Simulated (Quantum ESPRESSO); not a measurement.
# Energy of RbBr along an even scaling of the cell

System: RbBr (Fm-3m, 2 atoms in the cell).
Method: Kohn-Sham DFT of a periodic cell, rev-vdW-DF2, PseudoDojo 0.4.1 SR PBE standard, no spin polarisation (Quantum ESPRESSO 7.5).

The 7 runs differ only in the geometry, by an even scaling of the cell at fixed fractional positions. The structure derives from an entry of the Crystallography Open Database.

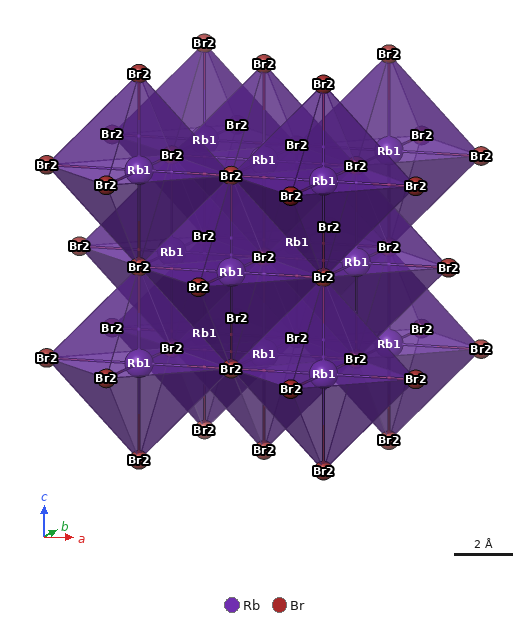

Figure 1. The structure of run 4 (polyhedral view of the cell 4 times as large as that of the calculation, set on its symmetry axes, seen slightly off an axis; polyhedra are completed across the faces of the cell; atoms are numbered from 1 in the order of the input).

## Input of run 4
```
&CONTROL
  calculation = 'scf'
  prefix = 'pwscf'
  outdir = './tmp'
  pseudo_dir = './pseudo'
  tprnfor = .true.
  tstress = .true.
  disk_io = 'nowf'
/
&SYSTEM
  ibrav = 0
  nat = 2
  ntyp = 2
  ecutwfc = 46
  nbnd = 14
  input_dft = 'vdw-df2-b86r'
  occupations = 'smearing'
  smearing = 'fd'
  degauss = 0.00367493
/
&ELECTRONS
  conv_thr = 4d-10
  electron_maxstep = 120
  mixing_beta = 0.5
/
ATOMIC_SPECIES
Rb    85.4678 Rb.upf
Br    79.9040 Br.upf
CELL_PARAMETERS angstrom
   0.0000000000    3.4270000000    3.4270000000
   3.4270000000    0.0000000000    3.4270000000
   3.4270000000    3.4270000000    0.0000000000
ATOMIC_POSITIONS crystal
Rb     0.0000000000    0.0000000000    0.0000000000
Br     0.5000000000    0.5000000000    0.5000000000
K_POINTS automatic
7 7 7 0 0 0
```

Command:
```bash
OMP_NUM_THREADS=1 pw.x -in pw.in > pw.out
```

Run 3 differs from it as follows:
```diff
-   0.0000000000    3.4270000000    3.4270000000
-   3.4270000000    0.0000000000    3.4270000000
-   3.4270000000    3.4270000000    0.0000000000
+   0.0000000000    3.4039993070    3.4039993070
+   3.4039993070    0.0000000000    3.4039993070
+   3.4039993070    3.4039993070    0.0000000000
```

## Results, with one run withheld

| run | volume per atom (Å³) | free energy per atom, from the lowest run given (meV) | pressure (GPa) | gap on the mesh (eV) |
| --- | --- | --- | --- | --- |
| 1 | 37.833 | 11.07 | 1.29 | 4.34 |
| 2 | 38.638 | 5.59 | 0.88 | 4.28 |
| 3 | 39.443 | ? | ? | ? |
| 4 | 40.248 | 0.26 | 0.19 | 4.17 |
| 5 | 41.053 | 0.00 | −0.10 | 4.12 |
| 6 | 41.858 | 1.10 | −0.35 | 4.07 |
| 7 | 42.663 | 3.41 | −0.58 | 4.03 |

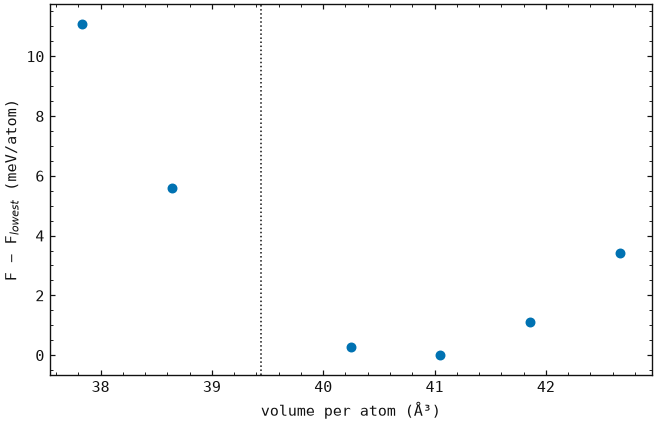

Figure 2. Free energy per atom of the runs given; the dotted line marks run 3.

What should run 3 give?

A cubic polynomial in V^(−2/3) (the Birch–Murnaghan form), fitted to the 6 runs given, misses them by under 0.01 meV per atom. With x = V^(−2/3) − 0.08504 Å⁻², it reads F = 0.17364 + 755.86 x + 5.8102e+05 x² + 3.5757e+06 x³ (meV per atom). At run 3 it gives 2.06 meV per atom, and the run itself gives 2.06. The slope of the fit gives a pressure −dF/dV of 0.52 GPa there, and the run prints 0.52 GPa. The fit has its minimum at 40.794 Å³ per atom, where V d²F/dV² gives 14.3 GPa: the bulk modulus at this level, since symmetry fixes the shape and the positions. The gap on the mesh goes, without turning, from 4.34 eV in run 1 to 4.03 eV in run 7; run 3 has 4.23 eV. These are gaps of this functional on this mesh, which can miss the band edges; they aren't the measured gap.

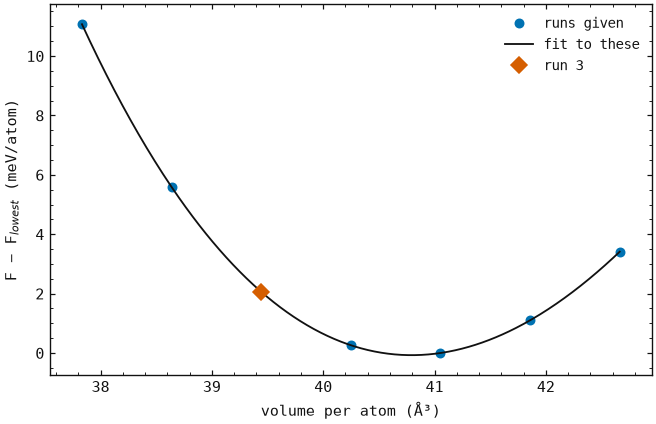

Figure 3. The fit and the withheld run.

## Some lines of the output (run 3)
```
[...]
     unit-cell volume          =     532.3472 (a.u.)^3
     number of k points=    20  Fermi-Dirac smearing, width (Ry)=  0.0037
     total energy              =     -85.95257761 Ry
     total energy              =     -85.96268408 Ry
     total energy              =     -85.96287907 Ry
     total energy              =     -85.96290504 Ry
     total energy              =     -85.96290769 Ry
     total energy              =     -85.96290778 Ry
     total energy              =     -85.96290779 Ry
     the Fermi energy is     3.8611 ev
!    total energy              =     -85.96290779 Ry
     The total energy is F=E-TS. E is the sum of the following terms:
     Computing stress (Cartesian axis) and pressure
          total   stress  (Ry/bohr**3)                   (kbar)     P=        5.15
```

Notes: Also noted for this run: potentials made for another functional. Points of doubt noted for this run: potentials made for another functional.

Timing: 7 timed runs behind this (rev-vdW-DF2 single point; inputs of 2 atoms) took 72 to 80 s of wall time each (median 73 s), on one thread of Arm Neoverse V1. The hosts were shared with other jobs.
